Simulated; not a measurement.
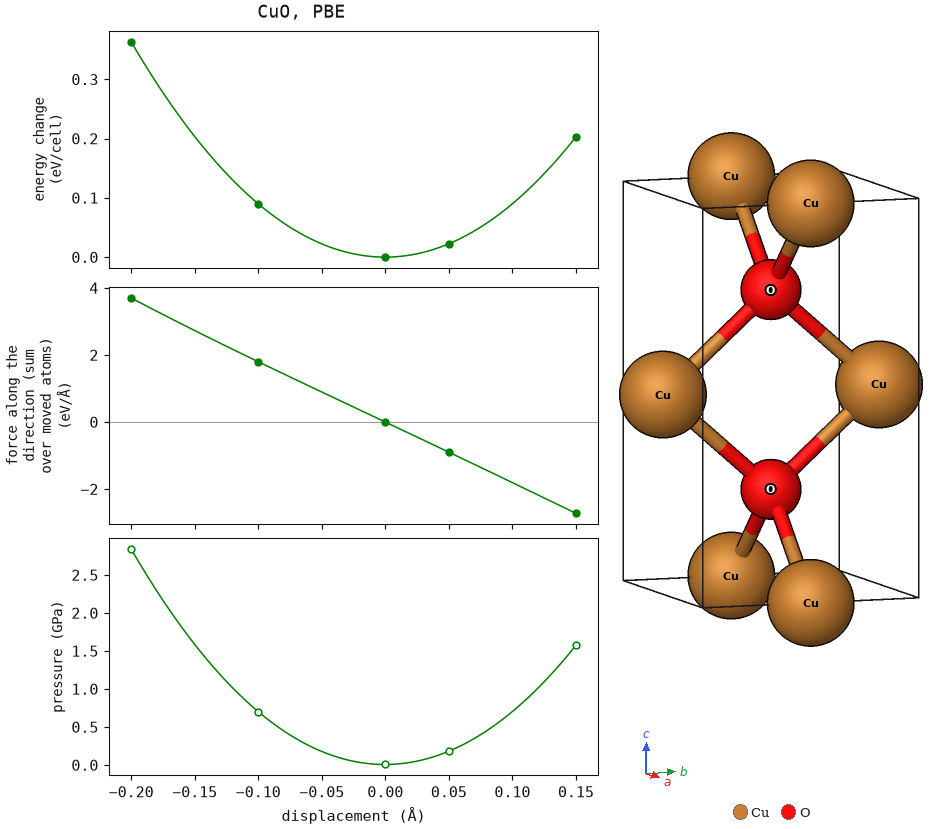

The plot gives the computed energy change, force along the direction (sum over moved atoms) and pressure against displacement for CuO, space group Cccm (No. 66). The cell is drawn beside the plot.

Starting cell:
```xyz
4
Lattice="2.0821 -2.0879 0.0000 2.0821 2.0879 0.0000 0.0000 0.0000 5.1513" Properties=species:S:1:pos:R:3 pbc="T T T"
Cu    1.0411    1.0440    0.0000
Cu    1.0411   -1.0440    2.5756
O     2.0821    0.0000    1.2878
O     2.0821    0.0000    3.8634
```

Computed with an electronic-structure code: all atoms of one element of a crystal moved along a line, all else fixed, by plane-wave density functional theory with PAW datasets, free energies less that of the undisturbed cell, pressure positive in compression; scalar-relativistic. Level: PBE, no spin polarisation.

| setting | value |
| --- | --- |
| wave cutoff | 420 eV |
| k mesh | 16×16×10 |
| occupations | Gaussian |
| smearing width | 0.15 eV |
| k shift | (0, 0, 0) (mesh steps) |
| start | relaxed |
| moved element | Cu |
| direction | (0.7071, 0.7071, 0) (Cartesian unit vector) |

### Does the undistorted structure sit at the bottom of the curve?

Yes: the energy rises on both sides of the starting structure, which is therefore a minimum along this path.

### Read off the course of the force along the direction (sum over moved atoms).

It falls from 3.70 eV/Å at displacement −0.20 Å to −2.72 eV/Å at 0.15 Å, and changes sign near 0.00 Å.

Limits of the calculation: no spin polarisation, a magnetic state may lie lower.

The computed values:

```tsv
displacement (Å)	energy change (eV/cell)	force along the direction (sum over moved atoms) (eV/Å)	pressure (GPa)
-0.20	0.3632	3.70	2.839
-0.10	0.0899	1.80	0.701
0.00	0.0000	0.00	0.006
0.05	0.0225	-0.90	0.181
0.15	0.2028	-2.72	1.574
```

Run times: 5 of the runs behind this (PBE single point; inputs of 4 atoms) took 25 to 92 s of wall time each (median 78 s), on one thread of Arm Neoverse V1. Launch command: `dft run input.yaml --threads 1 --pin off --max-ram 2560MiB --backend cpu --events-out ev --progress --plain --runs-dir out`. The hosts were shared, so the times are rough. The program was a development build.
